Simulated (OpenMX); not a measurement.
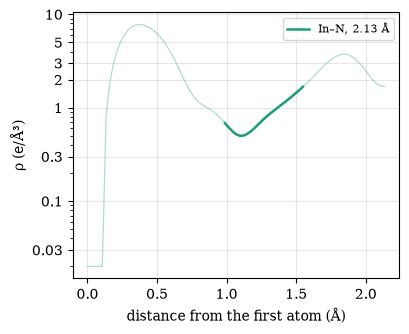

InN. Valence pseudo-density along straight lines between neighbouring atoms. Thin, pale parts lie inside the atomic spheres.

Space group P6₃mc.

Method: OpenMX, OpenMX Kohn-Sham DFT of a periodic cell, LDA, spin-orbit coupling, OpenMX 2013 LDA set.

Core electrons are replaced by pseudopotentials, and the valence fields are smoothed inside the atomic spheres.

Question: What can be read from the curves?

Answer: In–N (2.13 Å): the density is about 0.52 e/Å³ at the midpoint.

The LDA band structure with spin-orbit coupling behind this (4 atoms in its input) took 7.1 min of wall time on one thread of Arm Neoverse V1. The host was shared with other jobs, which can slow a run.
